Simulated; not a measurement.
System: Hf, space group Fm-3m (No. 225).

Starting cell:
```yaml
crystal:
  lattice:
    - [0.00000, 2.22000, 2.22000]
    - [2.22000, 0.00000, 2.22000]
    - [2.22000, 2.22000, 0.00000]
  atoms:
    - { symbol: Hf, position: [0.00000, 0.00000, 0.00000] }
```

How it was computed, with an electronic-structure code: deformation of a crystal at fixed volume, lengths along the axis scaled against those across it, fractional coordinates fixed, by plane-wave density functional theory with PAW datasets, free energies less that of the undisturbed cell, pressure positive in compression; scalar-relativistic. Level: PBEsol, no spin polarisation.

- wave cutoff: 420 eV
- k mesh: 20×20×20
- occupations: Gaussian
- smearing width: 0.15 eV
- k shift: (0, 0, 0) (mesh steps)
- start: as given
- path: tetragonal
- axis direction: (0, 0, 1) (Cartesian unit vector)

Predict the energy change and pressure against relative axial ratio. The relative axial ratio takes the values 0.707, 0.780, 0.850, 0.920, 1.000, 1.200, 1.300, 1.414.

The energy change is 100 meV/atom at relative axial ratio 0.707 and 288 meV/atom at 1.414; the lowest computed point is at relative axial ratio 1.000 (0 meV/atom). The pressure goes from −2.840 GPa at relative axial ratio 0.707 to −1.935 GPa at 1.414, not monotonically, with a high of −1.524 GPa at 1.000.

```csv
axial ratio relative to the start,energy change (meV/atom),pressure (GPa)
0.707,100,-2.840
0.780,84,-2.428
0.850,50,-1.765
0.920,16,-1.566
1.000,0,-1.524
1.200,80,-1.943
1.300,164,-2.304
1.414,288,-1.935
```

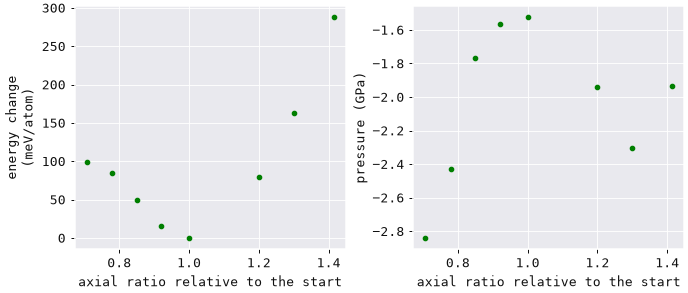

Keep in mind: reference crystal is not relaxed.

Timing: 8 of the runs behind this (PBEsol single point) took 3.7 to 18 s of wall time each (median 14 s), on one thread of Arm Neoverse V1 or Arm Neoverse V2. Launch command: `dft run input.yaml --threads 1 --pin off --max-ram 2560MiB --backend cpu --events-out ev --progress --plain --runs-dir out`. The hosts were shared, so the times are rough. The program was a development build.
